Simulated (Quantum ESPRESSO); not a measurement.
**Fields calculation of ZnNi (part 3 of 3)**

ZnNi (P1, 4 atoms in the cell); Kohn-Sham DFT of a periodic cell, PBE, DFT+U, GBRV 1.5 PBEsol, spin-polarised (Quantum ESPRESSO 7.5); cutoff 612.26 eV, 4×3×3 k-mesh, Gaussian smearing of 0.1 eV, collinear spins. The structure derives from an entry of the Crystallography Open Database.

**Log, continued**
```
  -109.8490-109.8490 -85.3950 -85.2413 -64.1580 -64.1565 -64.1523 -64.1509
   -64.1470 -64.1461 -46.0254 -45.9587 -45.9455 -45.8384 -45.8297 -45.8131
     6.1490   8.1960   8.3232   8.3246   8.4255   8.8129   8.8257   9.0725
     9.0876   9.1094   9.3796  11.7365  13.1726  13.3178  13.7997  14.1457
    14.1619  14.4184  14.4272  14.4281  14.6614  14.8115  14.9250  19.1366
    19.8541  23.0423  23.1364  23.4632  28.5463  28.7068  30.3710  30.9051
    32.6042  32.7775  34.1725  36.1976  36.4007

          k =-0.0014 0.1642-0.1639 (  1687 PWs)   bands (ev):

  -109.8489-109.8488 -85.3950 -85.2413 -64.1567 -64.1552 -64.1536 -64.1520
   -64.1468 -64.1463 -46.0255 -45.9582 -45.9452 -45.8390 -45.8305 -45.8131
     7.1241   8.3249   8.4533   8.4798   8.5382   8.8840   8.9603   9.0032
     9.0219   9.0541   9.1058  10.3269  12.9317  13.3005  13.4400  13.8542
    13.8781  13.9936  14.0376  14.1421  14.2033  14.3692  17.0348  19.8392
    20.3190  21.2005  24.3048  24.9894  28.5356  29.6111  31.0833  32.4705
    32.5731  33.8756  34.2095  34.3152  36.8865

          k = 0.0008 0.1661 0.1658 (  1693 PWs)   bands (ev):

  -109.8489-109.8488 -85.3950 -85.2413 -64.1567 -64.1552 -64.1535 -64.1522
   -64.1468 -64.1464 -46.0255 -45.9584 -45.9451 -45.8392 -45.8303 -45.8131
     7.1491   8.3419   8.4602   8.4850   8.5362   8.8989   8.9525   9.0056
     9.0411   9.0516   9.0952  10.3906  12.9161  13.2979  13.4234  13.7977
    13.8893  13.9841  14.0423  14.1276  14.1931  14.3616  16.9635  19.6024
    20.3104  21.0236  24.6609  25.0326  28.6605  29.6370  31.1465  32.6990
    32.9921  33.6190  34.2220  34.3867  36.7045

          k =-0.0006 0.3303 0.0019 (  1695 PWs)   bands (ev):

  -109.8488-109.8487 -85.3950 -85.2413 -64.1576 -64.1561 -64.1531 -64.1508
   -64.1467 -64.1465 -46.0255 -45.9586 -45.9460 -45.8390 -45.8299 -45.8131
     7.9173   8.4624   8.5105   8.6582   8.7253   8.9117   8.9240   8.9573
     8.9813   9.0866   9.1614  11.2279  11.3006  12.9741  13.1344  13.5711
    13.7807  13.7950  13.8190  13.8759  14.2906  14.3584  15.4991  16.5365
    24.6440  25.7802  26.0758  26.4486  29.4088  29.4349  30.5173  30.6642
    31.3600  32.7069  33.0494  33.4782  33.8878

          k = 0.0022 0.0019 0.3297 (  1690 PWs)   bands (ev):

  -109.8487-109.8487 -85.3950 -85.2413 -64.1580 -64.1557 -64.1527 -64.1511
   -64.1467 -64.1465 -46.0255 -45.9591 -45.9454 -45.8386 -45.8303 -45.8132
     7.9113   8.4641   8.5074   8.6562   8.7296   8.9102   8.9202   8.9623
     8.9805   9.0861   9.1630  11.2333  11.3166  12.9677  13.1297  13.5679
    13.7781  13.7931  13.8250  13.8748  14.2963  14.3541  15.5158  16.5088
    24.6217  25.7522  26.1248  26.4336  29.4350  29.4610  30.5542  30.7388
    31.3006  32.6986  33.0809  33.3724  33.9455

          k =-0.2500 0.0004-0.0017 (  1698 PWs)   bands (ev):

  -109.8488-109.8485 -85.3943 -85.2406 -64.1579 -64.1563 -64.1522 -64.1511
   -64.1498 -64.1496 -46.0368 -45.9578 -45.9446 -45.8376 -45.8293 -45.8242
     7.2735   8.3638   8.4515   8.6122   8.6576   8.6621   8.9084   8.9993
     9.0143   9.1259   9.3864  11.9564  12.7407  12.7749  13.2646  13.3193
    13.9685  13.9831  14.3478  14.3926  14.9410  17.3459  17.4862  18.2847
    19.3845  20.2433  24.8648  24.9397  25.7988  27.1410  27.3111  28.7847
    29.0056  29.9066  35.0953  35.4312  35.5628

          k =-0.2514 0.1646-0.1655 (  1699 PWs)   bands (ev):

  -109.8487-109.8485 -85.3943 -85.2406 -64.1566 -64.1550 -64.1534 -64.1520
   -64.1501 -64.1498 -46.0368 -45.9573 -45.9442 -45.8381 -45.8299 -45.8242
     8.0947   8.5068   8.6208   8.7011   8.7211   8.7275   8.9020   8.9141
     8.9592   9.0779   9.1602  10.7301  13.0437  13.1225  13.4000  13.4366
    13.8847  13.8941  14.0907  14.3004  14.3886  14.7288  18.8696  19.2678
    20.2668  21.8417  22.4151  22.5996  25.3307  28.1090  28.4175  31.0768
    31.5549  33.2393  33.3652  33.5477  34.3763

          k =-0.2486-0.1638 0.1622 (  1691 PWs)   bands (ev):

  -109.8487-109.8485 -85.3943 -85.2406 -64.1566 -64.1549 -64.1534 -64.1520
   -64.1500 -64.1498 -46.0368 -45.9573 -45.9442 -45.8381 -45.8298 -45.8242
     8.0553   8.5018   8.6153   8.7003   8.7217   8.7320   8.8989   8.9087
     8.9463   9.0803   9.1564  10.7766  13.0503  13.1356  13.4118  13.4536
    13.8768  13.9087  14.0943  14.3111  14.3823  14.7633  18.8045  19.3774
    20.2485  21.9416  22.3038  22.5045  25.1370  28.2651  28.5483  30.7858
    31.2882  33.3768  33.4523  33.9073  34.1900

          k =-0.2492 0.1665 0.1641 (  1689 PWs)   bands (ev):

  -109.8487-109.8486 -85.3943 -85.2406 -64.1564 -64.1550 -64.1533 -64.1520
   -64.1500 -64.1498 -46.0367 -45.9574 -45.9442 -45.8382 -45.8298 -45.8242
     8.0782   8.5048   8.6121   8.7026   8.7228   8.7363   8.9023   8.9216
     8.9500   9.0740   9.1581  10.8133  13.0523  13.1190  13.4070  13.4462
    13.8787  13.8935  14.1009  14.3030  14.3751  14.7931  18.7043  19.3698
    20.0305  21.8679  22.3414  22.4630  25.5241  27.9937  28.4258  30.6895
    31.2957  33.5355  33.9381  34.0778  34.3837

          k =-0.2506 0.3307 0.0002 (  1687 PWs)   bands (ev):

  -109.8488-109.8486 -85.3943 -85.2406 -64.1574 -64.1559 -64.1528 -64.1510
   -64.1499 -64.1496 -46.0367 -45.9575 -45.9450 -45.8380 -45.8293 -45.8241
     8.3127   8.4980   8.5513   8.6992   8.7600   8.8863   8.8917   8.9060
     8.9674   9.0051   9.7555  11.4214  12.2393  12.9948  13.3248  13.4712
    13.8143  13.9537  13.9698  14.2460  14.2721  15.0197  15.7231  17.2347
    20.8277  23.1096  24.2297  25.5363  26.6690  26.8480  27.3850  30.3512
    33.1170  33.5615  34.3432  34.9290  37.2290

          k =-0.2478 0.0023 0.3280 (  1683 PWs)   bands (ev):

  -109.8488-109.8486 -85.3943 -85.2406 -64.1578 -64.1555 -64.1524 -64.1509
   -64.1500 -64.1497 -46.0367 -45.9581 -45.9444 -45.8376 -45.8296 -45.8242
     8.2923   8.4891   8.5431   8.7007   8.7580   8.8849   8.8947   8.8999
     8.9683   9.0100   9.7176  11.4318  12.2706  13.0059  13.3329  13.4829
    13.8170  13.9687  13.9808  14.2524  14.2812  15.0307  15.7389  17.2588
    20.9808  23.0668  24.1562  25.3738  26.3790  26.6769  27.3522  30.3722
    33.4436  33.8834  34.2944  35.1520  37.3962

          k =-0.2508-0.1656-0.1674 (  1687 PWs)   bands (ev):

  -109.8487-109.8485 -85.3943 -85.2406 -64.1564 -64.1550 -64.1533 -64.1520
   -64.1500 -64.1497 -46.0368 -45.9574 -45.9442 -45.8382 -45.8298 -45.8242
     8.1017   8.5085   8.6153   8.7038   8.7216   8.7338   8.9044   8.9244
     8.9577   9.0729   9.1602  10.7867  13.0483  13.1102  13.3995  13.4370
    13.8706  13.8967  14.0991  14.2973  14.3784  14.7719  18.7446  19.3073
    20.0393  21.7986  22.2997  22.6330  25.6379  27.8942  28.3596  30.8784
    31.4399  33.6401  33.7423  33.8389  34.4754

          k =-0.2522-0.0014-0.3313 (  1691 PWs)   bands (ev):

  -109.8488-109.8486 -85.3943 -85.2406 -64.1578 -64.1555 -64.1525 -64.1510
   -64.1501 -64.1497 -46.0367 -45.9581 -45.9444 -45.8376 -45.8297 -45.8241
     8.3187   8.5012   8.5548   8.7033   8.7572   8.8845   8.8900   8.9145
     8.9682   9.0057   9.7699  11.4359  12.2290  12.9821  13.3098  13.4636
    13.8135  13.9466  13.9603  14.2398  14.2758  15.0111  15.7352  17.1852
    20.7207  23.1859  24.2649  25.5754  26.8008  26.9168  27.4750  30.4286
    32.9366  33.6484  34.2232  34.6708  37.1112

          k =-0.2494-0.3298-0.0035 (  1686 PWs)   bands (ev):

  -109.8488-109.8486 -85.3943 -85.2406 -64.1574 -64.1559 -64.1528 -64.1510
   -64.1499 -64.1496 -46.0367 -45.9576 -45.9449 -45.8380 -45.8293 -45.8241
     8.3061   8.4955   8.5487   8.6981   8.7605   8.8852   8.8943   8.9022
     8.9680   9.0060   9.7417  11.4216  12.2488  13.0012  13.3306  13.4752
    13.8119  13.9624  13.9753  14.2499  14.2741  15.0241  15.7226  17.2541
    20.8941  23.0585  24.2217  25.4554  26.5767  26.7968  27.3349  30.3548
    33.3071  33.8733  34.1089  34.9950  37.3445

          k = 0.5000-0.0009 0.0033 (  1702 PWs)   bands (ev):

  -109.8486-109.8480 -85.3936 -85.2399 -64.1577 -64.1563 -64.1539 -64.1531
   -64.1519 -64.1501 -46.0481 -45.9569 -45.9438 -45.8370 -45.8362 -45.8275
     8.4100   8.5062   8.5108   8.5180   8.5851   8.9149   8.9255   9.1732
     9.3932   9.4107  10.6048  11.3867  12.2078  12.2315  12.2726  13.2063
    13.5938  13.6215  14.3495  14.8932  14.9570  15.7258  20.4642  21.3791
    21.5168  21.6346  21.6896  21.8435  21.9455  24.5245  28.8589  28.9255
    29.7066  29.8752  30.0766  31.6574  32.3265

          k = 0.4986 0.1633-0.1606 (  1698 PWs)   bands (ev):

  -109.8486-109.8483 -85.3936 -85.2399 -64.1564 -64.1548 -64.1539 -64.1533
   -64.1530 -64.1514 -46.0480 -45.9564 -45.9432 -45.8374 -45.8363 -45.8280
     8.4622   8.5893   8.6009   8.6553   8.7158   8.7337   8.7902   8.9804
     9.0959   9.2449  11.4226  11.7627  11.8361  12.5825  12.7027  13.3621
    13.5986  14.2401  14.4532  14.5388  14.6974  15.7571  17.0355  17.2234
    22.0686  22.6524  22.9683  24.0156  25.0766  25.2397  26.2701  26.4224
    27.6025  29.1907  34.2983  35.5505  35.9837

          k = 0.5008 0.1652 0.1691 (  1700 PWs)   bands (ev):

  -109.8487-109.8484 -85.3936 -85.2399 -64.1562 -64.1550 -64.1539 -64.1533
   -64.1529 -64.1515 -46.0480 -45.9564 -45.9432 -45.8373 -45.8363 -45.8280
     8.4557   8.5826   8.5923   8.6557   8.7111   8.7392   8.7956   8.9780
     9.0894   9.2495  11.4191  11.7897  11.8422  12.6091  12.7062  13.3877
    13.5977  14.2505  14.4503  14.5412  14.7031  15.7571  17.1417  17.2586
    21.8528  22.5071  22.8371  23.8227  24.9669  25.1132  26.1993  26.2793
    27.9517  29.5214  34.6840  35.7039  36.3169

          k = 0.4995 0.3294 0.0052 (  1689 PWs)   bands (ev):

  -109.8488-109.8487 -85.3936 -85.2399 -64.1572 -64.1557 -64.1537 -64.1534
   -64.1523 -64.1500 -46.0479 -45.9565 -45.9439 -45.8371 -45.8362 -45.8274
     8.2786   8.3220   8.4639   8.6680   8.7182   8.7287   8.8244   8.8824
     9.1923   9.3961  11.5618  11.8463  12.8147  13.1641  13.2273  13.8099
    13.9733  14.0182  14.2262  14.3546  14.9018  15.6374  16.2464  16.4056
    19.2925  20.1166  20.9641  21.8296  27.7137  29.0626  29.2638  29.9875
    30.8048  31.6714  32.1540  32.4727  37.5110

          k = 0.5022 0.0010 0.3330 (  1690 PWs)   bands (ev):

  -109.8488-109.8487 -85.3936 -85.2399 -64.1577 -64.1554 -64.1537 -64.1533
   -64.1518 -64.1504 -46.0479 -45.9571 -45.9434 -45.8368 -45.8360 -45.8279
     8.2766   8.3230   8.4597   8.6705   8.7191   8.7230   8.8266   8.8868
     9.1912   9.3980  11.5593  11.8475  12.8086  13.1827  13.2174  13.8071
    13.9698  14.0137  14.2304  14.3533  14.9069  15.6361  16.3082  16.3529
    19.3288  20.1125  20.9127  21.8296  27.6686  29.1113  29.1574  30.0531
    30.7897  31.8395  32.0968  32.4998  37.5435

     the Fermi energy is    15.6854 ev

!    total energy              =   -1609.97742929 Ry
     estimated scf accuracy    <          1.3E-10 Ry
     smearing contrib. (-TS)   =      -0.00150370 Ry
     internal energy E=F+TS    =   -1609.97592559 Ry

     The total energy is F=E-TS. E is the sum of the following terms:
     one-electron contribution =   -1077.39239134 Ry
     hartree contribution      =     580.75027071 Ry
     xc contribution           =    -156.01779416 Ry
     ewald contribution        =    -957.64290765 Ry
     Hubbard energy            =       0.32689684 Ry

     total magnetization       =    -0.00 Bohr mag/cell
     absolute magnetization    =     0.27 Bohr mag/cell

     convergence has been achieved in  31 iterations

     Forces acting on atoms (cartesian axes, Ry/au):

     atom    1 type  1   force =     0.00016750    0.00135242   -0.00106356
     atom    2 type  1   force =    -0.00163849    0.00327735   -0.00005599
     atom    3 type  2   force =    -0.00208133   -0.00136743    0.00085219
     atom    4 type  3   force =     0.00355233   -0.00326234    0.00026736

     Total force =     0.006832     Total SCF correction =     0.000033

     Computing stress (Cartesian axis) and pressure

          total   stress  (Ry/bohr**3)                   (kbar)     P=      -23.87
  -0.00017060  -0.00002162   0.00009259          -25.10       -3.18       13.62
  -0.00002162  -0.00016589   0.00008295           -3.18      -24.40       12.20
   0.00009259   0.00008295  -0.00015039           13.62       12.20      -22.12

=------------------------------------------------------------------------------=
   JOB DONE.
=------------------------------------------------------------------------------=
```

**File pp_density.out**
```
This program is part of the open-source Quantum ESPRESSO suite
     for quantum simulation of materials; please cite
         "P. Giannozzi et al., J. Phys.:Condens. Matter 21 395502 (2009);
         "P. Giannozzi et al., J. Phys.:Condens. Matter 29 465901 (2017);
         "P. Giannozzi et al., J. Chem. Phys. 152 154105 (2020);
          URL
     in publications or presentations arising from this work. More details at

     ./tmp/pwscf.save/

     IMPORTANT: XC functional enforced from input :
     Exchange-correlation= PBE
                           (   1   4   3   4   0   0   0)
     Any further DFT definition will be discarded
     Please, verify this is what you really want

     G-vector sticks info
     --------------------
     sticks:   dense  smooth     PW     G-vecs:    dense   smooth      PW
     Sum        1215     609    191                38303    13563    2293

     Using Slab Decomposition

     Check: negative core charge=   -0.000004

     Calling punch_plot, plot_num =   0
     Writing data to file  density.dat
     Reading data from file  density.dat

     Writing data to be plotted to file density.cube
     Plot Type: 3D                     Output format: Gaussian cube

=------------------------------------------------------------------------------=
   JOB DONE.
=------------------------------------------------------------------------------=
```

**File pp_spin.out**
```
This program is part of the open-source Quantum ESPRESSO suite
     for quantum simulation of materials; please cite
         "P. Giannozzi et al., J. Phys.:Condens. Matter 21 395502 (2009);
         "P. Giannozzi et al., J. Phys.:Condens. Matter 29 465901 (2017);
         "P. Giannozzi et al., J. Chem. Phys. 152 154105 (2020);
          URL
     in publications or presentations arising from this work. More details at

     ./tmp/pwscf.save/

     IMPORTANT: XC functional enforced from input :
     Exchange-correlation= PBE
                           (   1   4   3   4   0   0   0)
     Any further DFT definition will be discarded
     Please, verify this is what you really want

     G-vector sticks info
     --------------------
     sticks:   dense  smooth     PW     G-vecs:    dense   smooth      PW
     Sum        1215     609    191                38303    13563    2293

     Using Slab Decomposition

     Check: negative core charge=   -0.000004

     Calling punch_plot, plot_num =   6
     Writing data to file  spin.dat
     Reading data from file  spin.dat

     Writing data to be plotted to file spin.cube
     Plot Type: 3D                     Output format: Gaussian cube

=------------------------------------------------------------------------------=
   JOB DONE.
=------------------------------------------------------------------------------=
```

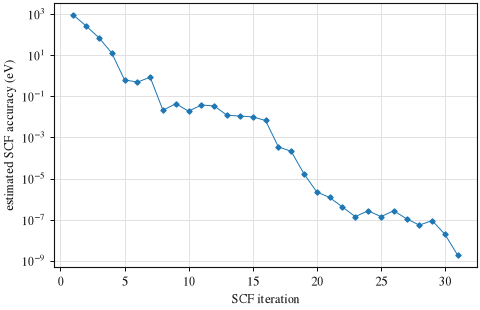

Fig. 1: Convergence of the self-consistent field: estimated SCF accuracy against the iteration. The field takes 31 iterations in all.

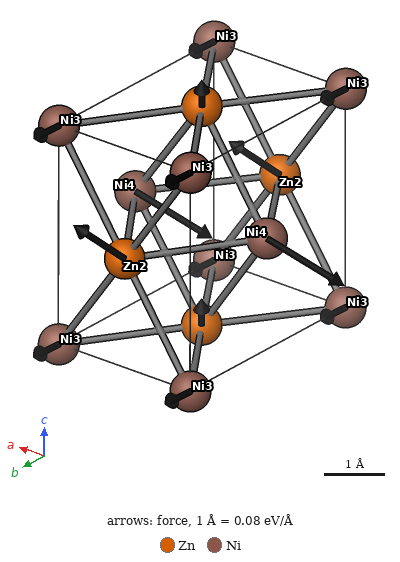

Fig. 2: Forces on the atoms as black arrows (ball-and-stick view of the cell of the calculation, seen at an oblique angle; atoms are numbered from 1 in the order of the input). The largest act on Ni4 (0.12 eV/Å); Zn2 (0.09 eV/Å); Ni3 (0.07 eV/Å); Zn1 (0.04 eV/Å). 

The run was set up as follows.

**Input file**
```
&CONTROL
  calculation = 'scf'
  prefix = 'pwscf'
  outdir = './tmp'
  pseudo_dir = './pseudo'
  tprnfor = .true.
  tstress = .true.
  disk_io = 'low'
/
&SYSTEM
  ibrav = 0
  nat = 4
  ntyp = 3
  ecutwfc = 45
  ecutrho = 360
  nbnd = 53
  input_dft = 'pbe'
  occupations = 'smearing'
  smearing = 'gaussian'
  degauss = 0.00734986
  nspin = 2
  starting_magnetization(1) = 0
  starting_magnetization(2) = 0.0556
  starting_magnetization(3) = -0.0556
/
&ELECTRONS
  conv_thr = 8d-10
  electron_maxstep = 120
  mixing_beta = 0.3
  mixing_ndim = 16
/
ATOMIC_SPECIES
Zn    65.3800 zn_pbesol_v1.uspp.F.UPF
Ni1   58.6934 ni_pbesol_v1.4.uspp.F.UPF
Ni2   58.6934 ni_pbesol_v1.4.uspp.F.UPF
CELL_PARAMETERS bohr
  -5.4584624970   -0.0097020618    0.0364999656
  -0.0267979038    5.4781355098    5.4881743018
   0.0462020463    5.5410346659   -5.5510734580
ATOMIC_POSITIONS bohr
Zn    -2.7470074492    2.7426138945    2.7534249957
Zn    -2.7224940154    8.2148074489    2.7454425322
Ni1   -5.3918427090    5.5228852095   -5.5024055379
Ni2   -0.0167725355    5.5386296747   -0.0492603710
K_POINTS automatic
4 3 3 0 0 0
HUBBARD {ortho-atomic}
U Ni1-3d 4.5
U Ni2-3d 4.5
```

**File pp_density.in**
```
&INPUTPP
  prefix = 'pwscf'
  outdir = './tmp'
  filplot = 'density.dat'
  plot_num = 0
/
&PLOT
  nfile = 1
  filepp(1) = 'density.dat'
  iflag = 3
  output_format = 6
  fileout = 'density.cube'
/
```

**File pp_potential.in**
```
&INPUTPP
  prefix = 'pwscf'
  outdir = './tmp'
  filplot = 'potential.dat'
  plot_num = 11
/
&PLOT
  nfile = 1
  filepp(1) = 'potential.dat'
  iflag = 3
  output_format = 6
  fileout = 'potential.cube'
/
```

**File pp_spin.in**
```
&INPUTPP
  prefix = 'pwscf'
  outdir = './tmp'
  filplot = 'spin.dat'
  plot_num = 6
/
&PLOT
  nfile = 1
  filepp(1) = 'spin.dat'
  iflag = 3
  output_format = 6
  fileout = 'spin.cube'
/
```

Run as:
```bash
OMP_NUM_THREADS=1 pw.x -in pw.in > pw.out
OMP_NUM_THREADS=1 pp.x -in pp_density.in > pp_density.out
OMP_NUM_THREADS=1 pp.x -in pp_potential.in > pp_potential.out
OMP_NUM_THREADS=1 pp.x -in pp_spin.in > pp_spin.out
```

**Results in brief**

```tsv
quantity	value
outcome	converged
space group (tolerance 0.01 Å)	P1 (1)
electrons treated	76
free energy	−21904.8588 eV
Fermi energy	15.685 eV
gap on the k-point mesh	none (metallic)
net moment of the cell	0.00 μB
integrated absolute moment	0.27 μB
pressure	−2.39 GPa
largest force (length of the vector)	0.124 eV/Å
hardware	1 thread of AMD EPYC (Zen 3), 16 GiB of memory available, shared host
wall time	2.8 min
peak memory	0.25 GiB
```

Settings noted for this run: mixing_ndim set to 16. Further notes kept with the run: potentials made for another functional. Points of doubt noted for this run: coarse mesh; potentials made for another functional. The k-point mesh may be coarse for a cell of this size, so the results may not be converged.
